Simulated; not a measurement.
## A series of single points on Tl

System: Tl (Fm-3m, 1 atom in the cell).
Method: Kohn-Sham DFT of a periodic cell, PBE, all-electron LAPW, scalar-relativistic, no spin polarisation.

The 7 runs differ only in the geometry, by an even scaling of the cell at fixed fractional positions. The structure derives from a Materials Project entry.

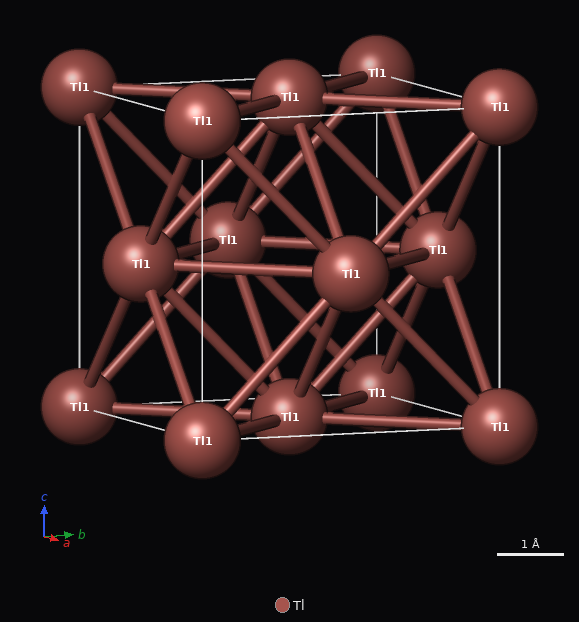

Figure 1. The structure of run 4 (ball-and-stick view of the cell 4 times as large as that of the calculation, set on its symmetry axes, seen slightly off an axis; atoms are numbered from 1 in the order of the input).

**Input of run 4**
```yaml
crystal:
  lattice:
    - [0.0, 2.466341233, 2.466341233]
    - [2.466341233, 0.0, 2.466341233]
    - [2.466341233, 2.466341233, 0.0]
  atoms:
    - { symbol: Tl, position: [0.0, 0.0, 0.0] }
kpoints:
  mp_grid: { grid: [9, 9, 9] }
scf:
  occupations: { method: fermi_dirac, width: 0.05 }
hamiltonian:
  xc: pbe
  pseudopotentials: { kind: all_electron, lapw: { basis_error: 0.0005 } }
output:
  forces: true
  stress: true
  eigenvalues: true
```

Command:
```bash
dft run input.yaml --threads 1 --pin off --max-ram 2560MiB --backend cpu --events-out ev --progress --plain --runs-dir out
```

Run 5 differs from it as follows:
```diff
-    - [0.0, 2.466341233, 2.466341233]
-    - [2.466341233, 0.0, 2.466341233]
-    - [2.466341233, 2.466341233, 0.0]
+    - [0.0, 2.4826750947, 2.4826750947]
+    - [2.4826750947, 0.0, 2.4826750947]
+    - [2.4826750947, 2.4826750947, 0.0]
```

**Results, with one run withheld**

| run | volume per atom (Å³) | free energy per atom, from the lowest run given (meV) | pressure (GPa) |
| --- | --- | --- | --- |
| 1 | 28.204 | 31.06 | 3.67 |
| 2 | 28.805 | 19.08 | 2.75 |
| 3 | 29.405 | 10.34 | 1.94 |
| 4 | 30.005 | 4.46 | 1.22 |
| 5 | 30.605 | ? | ? |
| 6 | 31.205 | 0.00 | 0.02 |
| 7 | 31.805 | 0.87 | −0.47 |

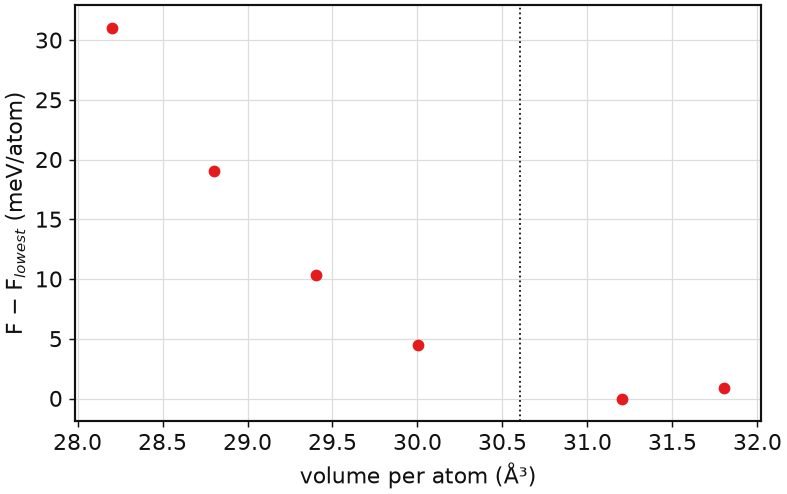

Figure 2. Free energy per atom of the runs given; the dotted line marks run 5.

Fit the runs given and predict run 5.

A cubic polynomial in V^(−2/3) (the Birch–Murnaghan form), fitted to the 6 runs given, misses them by under 0.01 meV per atom. With x = V^(−2/3) − 0.10390 Å⁻², it reads F = 5.6466 + 3727.5 x + 6.2654e+05 x² + 3.8581e+06 x³ (meV per atom). At run 5 it gives 1.11 meV per atom, and the run itself gives 1.11. The slope of the fit gives a pressure −dF/dV of 0.58 GPa there, and the run prints 0.58 GPa. The fit has its minimum at 31.229 Å³ per atom, where V d²F/dV² gives 27.4 GPa: the bulk modulus at this level, since symmetry fixes the shape and the positions.

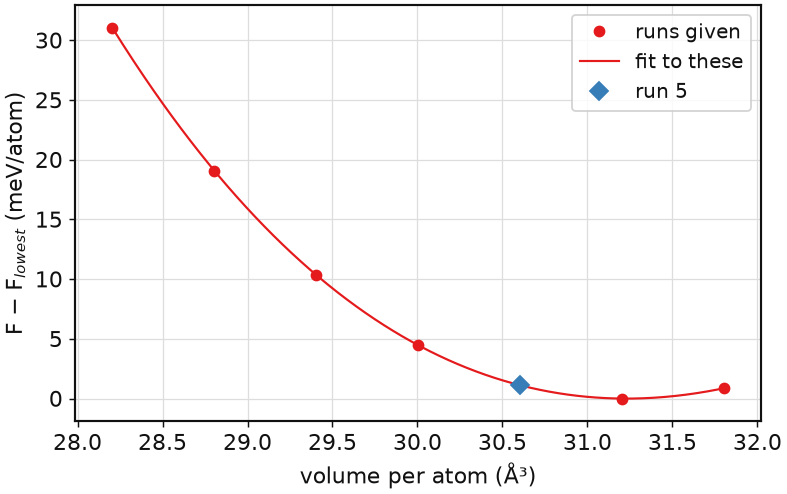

Figure 3. The fit and the withheld run.

**Output, shortened to warnings, some set-up lines, iterations and results (run 5)**
```
Basis set: ecut = 167.55253157842006 eV, 169 PW (Γ), exchange–correlation at level 2
Symmetry: 48 space group operations
k-points: 35 of 729
Initial density: superposition of atomic densities (chi_scale 0.1, normalization cell)
[...]
SCF iter   1: F=—  HF=-550776.229150 eV  |F-HF|=—  |Δ(HF+E_count)|=         —  Δρ=3.34e-3  dr2=2.44e-3  ethr=6.92e-6  ⟨swp⟩=3.8  Hψ=5189  notcnv=0
SCF iter   2: F=—  HF=-550776.207875 eV  |F-HF|=—  |Δ(HF+E_count)|=   2.13e-2  Δρ=1.23e-3  dr2=3.65e-4  ethr=6.92e-6  ⟨swp⟩=2.5  Hψ=2288  notcnv=0
SCF iter   3: F=—  HF=-550776.206849 eV  |F-HF|=—  |Δ(HF+E_count)|=   1.03e-3  Δρ=6.80e-4  dr2=1.10e-4  ethr=1.04e-6  ⟨swp⟩=2.0  Hψ=2260  notcnv=0
SCF iter   4: F=—  HF=-550776.206819 eV  |F-HF|=—  |Δ(HF+E_count)|=   2.95e-5  Δρ=1.51e-4  dr2=6.54e-6  ethr=1.86e-8  ⟨swp⟩=2.0  Hψ=3840  notcnv=0
SCF iter   5: F=—  HF=-550776.206828 eV  |F-HF|=—  |Δ(HF+E_count)|=   9.08e-6  Δρ=2.73e-5  dr2=2.69e-7  ethr=1.86e-8  ⟨swp⟩=2.8  Hψ=2288  notcnv=0
SCF iter   6: F=-550776.206829 eV  HF=-550776.206829 eV  |F-HF|=1.86e-9  |Δ(HF+E_count)|=   4.73e-7  Δρ=9.09e-7  dr2=2.59e-10  ethr=7.69e-10  ⟨swp⟩=2.9  Hψ=2311  notcnv=0
SCF 1 converged in 6 iterations: F = -550776.206829 eV  dr2 = 2.59e-10
SCF converged after 6 iterations
Free energy (F): -550776.206829 eV
Harris-Foulkes:  -550776.206829 eV  (|F-HF|=1.86e-9)
Internal energy: -550776.201774 eV  (E = F + TS)
E sigma→0 (E₀):  -550776.204302 eV
Entropy (-TS):   -0.005055 eV (-5.055 meV/atom)
Fermi energy:    14.323450 eV
--- Per-component energies (eV) ---
  E_band       = -1847.351382
  E_kinetic    = 632544.037966
  E_xc         = -10357.001592
  E_electrostatic = -1172963.238148  (all electrons and nuclei)
  E_smearing   = -0.005055  (= −TS)
  E_closure    = 0.000000  (closes the sum)
  E_atoms      = -550774.001859  (free atoms, spherical and without spin; not in F)
  Σ components = -550776.206829   (vs F -550776.206829, Δ=0.00e0)
  Basis errors (estimates in eV, not in F): energy 9.0e-5 per atom: plane waves 8.8e-5 (6.3e-5 summed), levels above the bands 3.8e-114, relativity 1.2e-9, radial functions 1.8e-6, core shells 2.4e-9; eigenvalues (radial functions only) 2.3e-5; not estimated: angular momenta, meshes, grids; target …
--- Forces (eV/Å), atoms counted from 1 ---
  atom   1  Tl    -0.00000000    -0.00000000    -0.00000000
  max |Σ_I F_I| component: 1.89e-31 eV/Å
--- Stress (GPa, compression-positive) ---
        0.584168      -0.000000      -0.000000
       -0.000000       0.584168      -0.000000
       -0.000000      -0.000000       0.584168
  P = ⅓ Tr σ = 0.5842 GPa (5.842 kbar)
```

Notes: Spin–orbit coupling is left out, which matters for Tl.

Time and hardware: 7 timed runs behind this (PBE single point) took 3.3 to 3.6 s of wall time each (median 3.5 s), on one thread of Intel Xeon Platinum 8488C (Sapphire Rapids). The hosts were shared with other jobs. The program was a development build.
